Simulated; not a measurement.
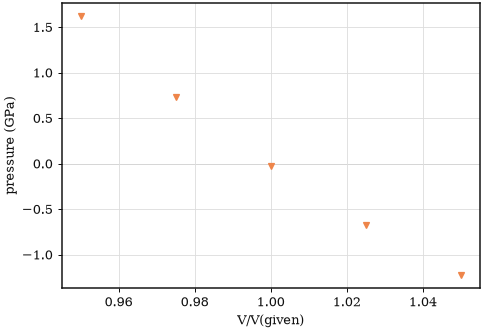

Plotted: pressure against V/V(given).

Computed with an electronic-structure code: periodic Kohn-Sham DFT of a crystal at fixed atoms, scaled to the stated factor times the given cell; pressure positive in compression, energy less spherical unpolarised free atoms. Level: PBE.

Q: For which of these solids was it computed?
A. W, Im-3m (No. 229), 16.1 Å³/atom
B. Br, Fm-3m (No. 225), 26.3 Å³/atom
C. CuCl, F-43m (No. 216), 19.9 Å³/atom

A: B, Br: pressure from −1.224 GPa to 1.624 GPa. The others give: W, pressure from −10.9 GPa to 13.4 GPa; CuCl, pressure from −2.366 GPa to 3.638 GPa.

For W, limits of the calculation: no spin-orbit coupling on heavy atoms.

Time and hardware: 15 timed runs behind this took 2.1 to 24 s of wall time each (median 2.5 s), on one thread (processor not recorded). The program was a development build.
